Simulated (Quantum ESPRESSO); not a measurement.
## Single-point calculation of FeCo (part 1 of 3)

System: FeCo (2 atoms in the cell).
Method: Kohn-Sham DFT of a periodic cell, PBEsol with D2, DFT+U, GBRV 1.5 PBEsol, spin-polarised (Quantum ESPRESSO 7.5).

The structure derives from an entry of the Crystallography Open Database. The volume is scaled by 0.98.

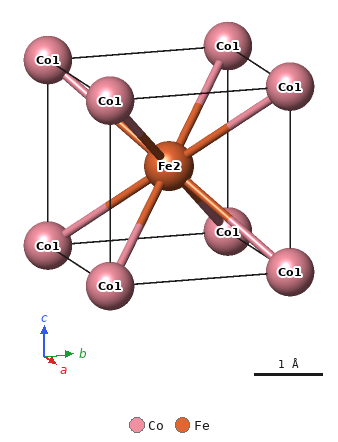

*The input geometry (ball-and-stick view of the cell of the calculation, seen slightly off an axis; atoms are numbered from 1 in the order of the input).*

Near neighbours in the crystal (not all of them lie inside the picture): Co has 8 Fe at 2.46 Å; Fe has 8 Co at 2.46 Å.

### Key numbers

```csv
quantity,value
outcome,converged
space group (tolerance 0.01 Å),Pm-3m (221)
electrons treated,33
free energy,−7458.4341 eV
Fermi energy,17.983 eV
gap on the k-point mesh,none (metallic)
net moment of the cell,4.97 μB
integrated absolute moment,5.32 μB
pressure,−1.12 GPa
largest force (length of the vector),under 0.001 eV/Å
hardware,"1 thread of Arm Neoverse V1, 24 GiB of memory available, shared host"
wall time,71 s
peak memory,0.13 GiB
```

### Notes

The record of the run, not the program, notes: D2 scale of PBE kept for another functional. Notes on the run: SCF correction compared to forces is large. Points of doubt noted for this run: coarse mesh; d2 scale of pbe kept for another functional. The k-point mesh is coarse for a cell of this size, so the results may not be converged.

### Input
```
&CONTROL
  calculation = 'scf'
  prefix = 'pwscf'
  outdir = './tmp'
  pseudo_dir = './pseudo'
  tprnfor = .true.
  tstress = .true.
  disk_io = 'nowf'
/
&SYSTEM
  ibrav = 0
  nat = 2
  ntyp = 2
  ecutwfc = 45
  ecutrho = 360
  nbnd = 27
  occupations = 'smearing'
  smearing = 'fd'
  degauss = 0.00183747
  nspin = 2
  starting_magnetization(1) = 0.1271
  starting_magnetization(2) = 0.0956
  vdw_corr = 'grimme-d2'
  starting_ns_eigenvalue(1,1,1) = 0.106
  starting_ns_eigenvalue(2,1,1) = 0.218
  starting_ns_eigenvalue(3,1,1) = 0.67
  starting_ns_eigenvalue(4,1,1) = 0.577
  starting_ns_eigenvalue(5,1,1) = 0.168
  starting_ns_eigenvalue(1,2,1) = 0.505
  starting_ns_eigenvalue(2,2,1) = 0.031
  starting_ns_eigenvalue(3,2,1) = 0.279
  starting_ns_eigenvalue(4,2,1) = 0.215
  starting_ns_eigenvalue(5,2,1) = 0.029
  nosym = .true.
  starting_ns_eigenvalue(1,1,2) = 0.542
  starting_ns_eigenvalue(2,1,2) = 0.831
  starting_ns_eigenvalue(3,1,2) = 0.192
  starting_ns_eigenvalue(4,1,2) = 0.651
  starting_ns_eigenvalue(5,1,2) = 0.46
  starting_ns_eigenvalue(1,2,2) = 0.303
  starting_ns_eigenvalue(2,2,2) = 0.215
  starting_ns_eigenvalue(3,2,2) = 0.517
  starting_ns_eigenvalue(4,2,2) = 0.459
  starting_ns_eigenvalue(5,2,2) = 0.349
/
&ELECTRONS
  conv_thr = 4d-10
  electron_maxstep = 120
  mixing_beta = 0.3
/
ATOMIC_SPECIES
Co    58.9332 co_pbesol_v1.2.uspp.F.UPF
Fe    55.8450 fe_pbesol_v1.5.uspp.F.UPF
CELL_PARAMETERS angstrom
   2.8378249256    0.0000000000    0.0000000000
   0.0000000000    2.8378249256    0.0000000000
   0.0000000000    0.0000000000    2.8378249256
ATOMIC_POSITIONS crystal
Co     0.0000000000    0.0000000000    0.0000000000
Fe     0.5000000000    0.5000000000    0.5000000000
K_POINTS automatic
4 4 4 0 0 0
HUBBARD {atomic}
U Co-3d 3.5
U Fe-3d 4.5
```

Launched with:
```bash
OMP_NUM_THREADS=1 pw.x -in pw.in > pw.out
```

### Log
```
This program is part of the open-source Quantum ESPRESSO suite
     for quantum simulation of materials; please cite
         "P. Giannozzi et al., J. Phys.:Condens. Matter 21 395502 (2009);
         "P. Giannozzi et al., J. Phys.:Condens. Matter 29 465901 (2017);
         "P. Giannozzi et al., J. Chem. Phys. 152 154105 (2020);
          URL
     in publications or presentations arising from this work. More details at

     G-vector sticks info
     --------------------
     sticks:   dense  smooth     PW     G-vecs:    dense   smooth      PW
     Sum         829     421    137                17845     6355    1213

     Using Slab Decomposition

     bravais-lattice index     =            0
     lattice parameter (alat)  =       5.3627  a.u.
     unit-cell volume          =     154.2245 (a.u.)^3
     number of atoms/cell      =            2
     number of atomic types    =            2
     number of electrons       =        33.00
     number of Kohn-Sham states=           27
     kinetic-energy cutoff     =      45.0000  Ry
     charge density cutoff     =     360.0000  Ry
     scf convergence threshold =      4.0E-10
     mixing beta               =       0.3000
     number of iterations used =            8  plain     mixing
     Exchange-correlation= SLA  PW   PSX  PSC
                           (   1   4  10   8   0   0   0)
     Hubbard projectors: atomic
     Hubbard parameters of DFT+U (Dudarev formulation) in eV:
     U(Co-3d) =  3.5000
     U(Fe-3d) =  4.5000

     Internal variables: lda_plus_u =T, lda_plus_u_kind = 0

     Internal variables: orbital_resolved =F, hub_pot_fix =F, apply_U = F

     celldm(1)=   5.362712  celldm(2)=   0.000000  celldm(3)=   0.000000
     celldm(4)=   0.000000  celldm(5)=   0.000000  celldm(6)=   0.000000

     crystal axes: (cart. coord. in units of alat)
               a(1) = (   1.000000   0.000000   0.000000 )
               a(2) = (   0.000000   1.000000   0.000000 )
               a(3) = (   0.000000   0.000000   1.000000 )

     reciprocal axes: (cart. coord. in units 2 pi/alat)
               b(1) = (  1.000000  0.000000  0.000000 )
               b(2) = (  0.000000  1.000000  0.000000 )
               b(3) = (  0.000000  0.000000  1.000000 )

     PseudoPot. # 1 for Co read from file:
     co_pbesol_v1.2.uspp.F.UPF
     Pseudo is Ultrasoft + core correction, Zval = 17.0
     Generated by new atomic code, or converted to UPF format
     Using radial grid of  863 points,  6 beta functions with:
                l(1) =   0
                l(2) =   0
                l(3) =   1
                l(4) =   1
                l(5) =   2
                l(6) =   2
     Q(r) pseudized with  8 coefficients,  rinner =    1.200   1.200   1.200
                                                       1.200   1.200

     PseudoPot. # 2 for Fe read from file:
     fe_pbesol_v1.5.uspp.F.UPF
     Pseudo is Ultrasoft + core correction, Zval = 16.0
     Generated by new atomic code, or converted to UPF format
     Using radial grid of  861 points,  6 beta functions with:
                l(1) =   0
                l(2) =   0
                l(3) =   1
                l(4) =   1
                l(5) =   2
                l(6) =   2
     Q(r) pseudized with  8 coefficients,  rinner =    1.000   1.000   1.000
                                                       1.000   1.000

     atomic species   valence    mass     pseudopotential
     Co               17.00    58.93320     Co( 1.00)
     Fe               16.00    55.84500     Fe( 1.00)

     Starting magnetic structure
     atomic species   magnetization
     Co              0.127
     Fe              0.096

     No symmetry found

   Cartesian axes

     site n.     atom                  positions (alat units)
         1        Co     tau(   1) = (   0.0000000   0.0000000   0.0000000  )
         2        Fe     tau(   2) = (   0.5000000   0.5000000   0.5000000  )

     -------------------------------------------------
     Parameters for Dispersion (Grimme-D2) Correction:
     -------------------------------------------------
       atom      VdW radius       C_6

        Co         2.952        374.666
        Fe         2.952        374.666

     number of k points=    36  Fermi-Dirac smearing, width (Ry)=  0.0018
                       cart. coord. in units 2pi/alat
        k(    1) = (   0.0000000   0.0000000   0.0000000), wk =   0.0156250
        k(    2) = (   0.0000000   0.0000000   0.2500000), wk =   0.0312500
        k(    3) = (   0.0000000   0.0000000  -0.5000000), wk =   0.0156250
        k(    4) = (   0.0000000   0.2500000   0.0000000), wk =   0.0312500
        k(    5) = (   0.0000000   0.2500000   0.2500000), wk =   0.0312500
        k(    6) = (   0.0000000   0.2500000  -0.5000000), wk =   0.0312500
        k(    7) = (   0.0000000   0.2500000  -0.2500000), wk =   0.0312500
        k(    8) = (   0.0000000  -0.5000000   0.0000000), wk =   0.0156250
        k(    9) = (   0.0000000  -0.5000000   0.2500000), wk =   0.0312500
        k(   10) = (   0.0000000  -0.5000000  -0.5000000), wk =   0.0156250
        k(   11) = (   0.2500000   0.0000000   0.0000000), wk =   0.0312500
        k(   12) = (   0.2500000   0.0000000   0.2500000), wk =   0.0312500
        k(   13) = (   0.2500000   0.0000000  -0.5000000), wk =   0.0312500
        k(   14) = (   0.2500000   0.0000000  -0.2500000), wk =   0.0312500
        k(   15) = (   0.2500000   0.2500000   0.0000000), wk =   0.0312500
        k(   16) = (   0.2500000   0.2500000   0.2500000), wk =   0.0312500
        k(   17) = (   0.2500000   0.2500000  -0.5000000), wk =   0.0312500
        k(   18) = (   0.2500000   0.2500000  -0.2500000), wk =   0.0312500
        k(   19) = (   0.2500000  -0.5000000   0.0000000), wk =   0.0312500
        k(   20) = (   0.2500000  -0.5000000   0.2500000), wk =   0.0312500
        k(   21) = (   0.2500000  -0.5000000  -0.5000000), wk =   0.0312500
        k(   22) = (   0.2500000  -0.5000000  -0.2500000), wk =   0.0312500
        k(   23) = (   0.2500000  -0.2500000   0.0000000), wk =   0.0312500
        k(   24) = (   0.2500000  -0.2500000   0.2500000), wk =   0.0312500
        k(   25) = (   0.2500000  -0.2500000  -0.5000000), wk =   0.0312500
        k(   26) = (   0.2500000  -0.2500000  -0.2500000), wk =   0.0312500
        k(   27) = (  -0.5000000   0.0000000   0.0000000), wk =   0.0156250
        k(   28) = (  -0.5000000   0.0000000   0.2500000), wk =   0.0312500
        k(   29) = (  -0.5000000   0.0000000  -0.5000000), wk =   0.0156250
        k(   30) = (  -0.5000000   0.2500000   0.0000000), wk =   0.0312500
        k(   31) = (  -0.5000000   0.2500000   0.2500000), wk =   0.0312500
        k(   32) = (  -0.5000000   0.2500000  -0.5000000), wk =   0.0312500
        k(   33) = (  -0.5000000   0.2500000  -0.2500000), wk =   0.0312500
        k(   34) = (  -0.5000000  -0.5000000   0.0000000), wk =   0.0156250
        k(   35) = (  -0.5000000  -0.5000000   0.2500000), wk =   0.0312500
        k(   36) = (  -0.5000000  -0.5000000  -0.5000000), wk =   0.0156250

     Dense  grid:    17845 G-vectors     FFT dimensions: (  36,  36,  36)

     Smooth grid:     6355 G-vectors     FFT dimensions: (  24,  24,  24)

     Check: negative core charge=   -0.000021
     Generating pointlists ...
     new r_m :   0.3572 (alat units)  1.9158 (a.u.) for type    1
     new r_m :   0.3572 (alat units)  1.9158 (a.u.) for type    2

     Initial potential from superposition of free atoms

     starting charge      31.0000, renormalised to      33.0000

     STARTING HUBBARD OCCUPATIONS:

     =================== HUBBARD OCCUPATIONS ===================
     ------------------------ ATOM    1 ------------------------
     Tr[ns(  1)] (up, down, total) =   5.00000  2.00000  7.00000
     Atomic magnetic moment for atom   1 =   3.00000
     SPIN  1
     eigenvalues:
       1.000  1.000  1.000  1.000  1.000
     eigenvectors (columns):
       1.000  0.000  0.000  0.000  0.000
       0.000  1.000  0.000  0.000  0.000
       0.000  0.000  1.000  0.000  0.000
       0.000  0.000  0.000  1.000  0.000
       0.000  0.000  0.000  0.000  1.000
     occupation matrix ns (before diag.):
       1.000  0.000  0.000  0.000  0.000
       0.000  1.000  0.000  0.000  0.000
       0.000  0.000  1.000  0.000  0.000
       0.000  0.000  0.000  1.000  0.000
       0.000  0.000  0.000  0.000  1.000
     SPIN  2
     eigenvalues:
       0.400  0.400  0.400  0.400  0.400
     eigenvectors (columns):
       1.000  0.000  0.000  0.000  0.000
       0.000  1.000  0.000  0.000  0.000
       0.000  0.000  1.000  0.000  0.000
       0.000  0.000  0.000  1.000  0.000
       0.000  0.000  0.000  0.000  1.000
     occupation matrix ns (before diag.):
       0.400  0.000  0.000  0.000  0.000
       0.000  0.400  0.000  0.000  0.000
       0.000  0.000  0.400  0.000  0.000
       0.000  0.000  0.000  0.400  0.000
       0.000  0.000  0.000  0.000  0.400
     ------------------------ ATOM    2 ------------------------
     Tr[ns(  2)] (up, down, total) =   5.00000  0.00000  5.00000
     Atomic magnetic moment for atom   2 =   5.00000
     SPIN  1
     eigenvalues:
       1.000  1.000  1.000  1.000  1.000
     eigenvectors (columns):
       1.000  0.000  0.000  0.000  0.000
       0.000  1.000  0.000  0.000  0.000
       0.000  0.000  1.000  0.000  0.000
       0.000  0.000  0.000  1.000  0.000
       0.000  0.000  0.000  0.000  1.000
     occupation matrix ns (before diag.):
       1.000  0.000  0.000  0.000  0.000
       0.000  1.000  0.000  0.000  0.000
       0.000  0.000  1.000  0.000  0.000
       0.000  0.000  0.000  1.000  0.000
       0.000  0.000  0.000  0.000  1.000
     SPIN  2
     eigenvalues:
       0.000  0.000  0.000  0.000  0.000
     eigenvectors (columns):
       1.000  0.000  0.000  0.000  0.000
       0.000  1.000  0.000  0.000  0.000
       0.000  0.000  1.000  0.000  0.000
       0.000  0.000  0.000  1.000  0.000
       0.000  0.000  0.000  0.000  1.000
     occupation matrix ns (before diag.):
       0.000  0.000  0.000  0.000  0.000
       0.000  0.000  0.000  0.000  0.000
       0.000  0.000  0.000  0.000  0.000
       0.000  0.000  0.000  0.000  0.000
       0.000  0.000  0.000  0.000  0.000

     Number of occupied Hubbard levels =   12.0000

     Atomic wfc used for Hubbard projectors are NOT orthogonalized

     Starting wfcs are   26 randomized atomic wfcs +    1 random wfcs

     Self-consistent Calculation

     iteration #  1     ecut=    45.00 Ry     beta= 0.30
     Davidson diagonalization with overlap
     ethr =  1.00E-02,  avg # of iterations =  4.3

     =================== HUBBARD OCCUPATIONS ===================
     ------------------------ ATOM    1 ------------------------
     Tr[ns(  1)] (up, down, total) =   2.89626  1.08258  3.97884
     Atomic magnetic moment for atom   1 =   1.81368
     SPIN  1
     eigenvalues:
       0.560  0.560  0.592  0.592  0.592
     eigenvectors (columns):
      -0.566  0.825  0.002 -0.001 -0.001
       0.001  0.001 -0.129 -0.351  0.928
      -0.002  0.001 -0.938  0.347  0.001
       0.825  0.566 -0.001  0.002 -0.001
       0.001 -0.000 -0.322 -0.870 -0.374
     occupation matrix ns (before diag.):
       0.560 -0.000 -0.000  0.000  0.000
      -0.000  0.592 -0.000 -0.000 -0.000
      -0.000 -0.000  0.592  0.000 -0.000
       0.000 -0.000  0.000  0.560 -0.000
       0.000 -0.000 -0.000 -0.000  0.592
     SPIN  2
     eigenvalues:
       0.163  0.163  0.252  0.252  0.252
     eigenvectors (columns):
       0.700  0.714  0.000 -0.000  0.000
      -0.000 -0.000  0.456  0.050  0.888
      -0.000  0.000 -0.879  0.181  0.441
       0.714 -0.700 -0.000 -0.000  0.000
      -0.000  0.000 -0.139 -0.982  0.127
     occupation matrix ns (before diag.):
       0.163  0.000  0.000 -0.000  0.000
       0.000  0.252  0.000 -0.000  0.000
       0.000  0.000  0.252  0.000 -0.000
      -0.000 -0.000  0.000  0.163  0.000
       0.000  0.000 -0.000  0.000  0.252
     ------------------------ ATOM    2 ------------------------
     Tr[ns(  2)] (up, down, total) =   4.67205  3.43945  8.11150
     Atomic magnetic moment for atom   2 =   1.23260
     SPIN  1
     eigenvalues:
       0.915  0.915  0.915  0.964  0.964
     eigenvectors (columns):
       0.000  0.000 -0.000  0.540 -0.841
       0.678  0.577 -0.456  0.000  0.000
       0.393 -0.809 -0.437  0.000  0.000
       0.000 -0.000  0.000 -0.841 -0.540
       0.621 -0.117  0.775  0.000 -0.000
     occupation matrix ns (before diag.):
       0.964 -0.000  0.000  0.000  0.000
      -0.000  0.915 -0.000 -0.000 -0.000
       0.000 -0.000  0.915 -0.000 -0.000
       0.000 -0.000 -0.000  0.964 -0.000
       0.000 -0.000 -0.000 -0.000  0.915
     SPIN  2
     eigenvalues:
       0.654  0.654  0.710  0.711  0.711
     eigenvectors (columns):
       0.757 -0.653 -0.000  0.000  0.000
       0.000  0.000 -0.272 -0.033 -0.962
       0.000 -0.000  0.809 -0.548 -0.210
       0.653  0.757 -0.000  0.000  0.000
       0.000 -0.000 -0.521 -0.836  0.175
     occupation matrix ns (before diag.):
       0.654  0.000 -0.000 -0.000 -0.000
       0.000  0.711  0.000 -0.000 -0.000
      -0.000  0.000  0.710 -0.000  0.000
      -0.000 -0.000 -0.000  0.654  0.000
      -0.000 -0.000  0.000  0.000  0.711

     Number of occupied Hubbard levels =   12.0903

     WARNING!!! Modifying starting ns matrices according to input values

     =================== HUBBARD OCCUPATIONS ===================
     ------------------------ ATOM    1 ------------------------
     Tr[ns(  1)] (up, down, total) =   1.73900  1.05900  2.79800
     Atomic magnetic moment for atom   1 =   0.68000
     SPIN  1
     eigenvalues:
       0.106  0.168  0.218  0.577  0.670
     eigenvectors (columns):
       0.566  0.001  0.825 -0.001 -0.002
      -0.001 -0.928  0.001 -0.351  0.129
       0.002 -0.001  0.001  0.347  0.938
      -0.825  0.001  0.566  0.002  0.001
      -0.001  0.374 -0.000 -0.870  0.322
     occupation matrix ns (before diag.):
       0.182  0.000 -0.001  0.052  0.000
       0.000  0.227  0.011 -0.000  0.146
      -0.001  0.011  0.659  0.001  0.028
       0.052 -0.000  0.001  0.142 -0.001
       0.000  0.146  0.028 -0.001  0.530
     SPIN  2
     eigenvalues:
       0.029  0.031  0.215  0.279  0.505
     eigenvectors (columns):
      -0.000  0.714 -0.000  0.000 -0.700
      -0.888 -0.000  0.050  0.456  0.000
      -0.441  0.000  0.181 -0.879  0.000
      -0.000 -0.700 -0.000 -0.000 -0.714
      -0.127  0.000 -0.982 -0.139  0.000
     occupation matrix ns (before diag.):
       0.263 -0.000 -0.000  0.237 -0.000
      -0.000  0.082 -0.099 -0.000 -0.025
      -0.000 -0.099  0.228 -0.000 -0.003
       0.237 -0.000 -0.000  0.273 -0.000
      -0.000 -0.025 -0.003 -0.000  0.213
     ------------------------ ATOM    2 ------------------------
     Tr[ns(  2)] (up, down, total) =   2.67600  1.84300  4.51900
     Atomic magnetic moment for atom   2 =   0.83300
     SPIN  1
     eigenvalues:
       0.192  0.460  0.542  0.651  0.831
     eigenvectors (columns):
      -0.000 -0.841  0.000  0.540  0.000
      -0.456  0.000  0.678  0.000  0.577
      -0.437  0.000  0.393  0.000 -0.809
       0.000 -0.540  0.000 -0.841 -0.000
       0.775 -0.000  0.621  0.000 -0.117
     occupation matrix ns (before diag.):
       0.516  0.000 -0.000 -0.087  0.000
       0.000  0.565 -0.205  0.000  0.104
      -0.000 -0.205  0.664 -0.000  0.146
      -0.087  0.000 -0.000  0.595 -0.000
       0.000  0.104  0.146 -0.000  0.336
     SPIN  2
     eigenvalues:
       0.215  0.303  0.349  0.459  0.517
     eigenvectors (columns):
      -0.653  0.757  0.000  0.000  0.000
       0.000  0.000 -0.962 -0.033  0.272
      -0.000  0.000 -0.210 -0.548 -0.809
       0.757  0.653  0.000  0.000  0.000
      -0.000  0.000  0.175 -0.836  0.521
     occupation matrix ns (before diag.):
       0.265  0.000 -0.000  0.044 -0.000
       0.000  0.362 -0.035 -0.000  0.027
      -0.000 -0.035  0.492 -0.000 -0.020
       0.044 -0.000 -0.000  0.253  0.000
      -0.000  0.027 -0.020  0.000  0.471

     Number of occupied Hubbard levels =    7.3170

     total energy              =    -542.49699109 Ry
     estimated scf accuracy    <      18.94178323 Ry

     total magnetization       =     3.08 Bohr mag/cell
     absolute magnetization    =     3.17 Bohr mag/cell
```
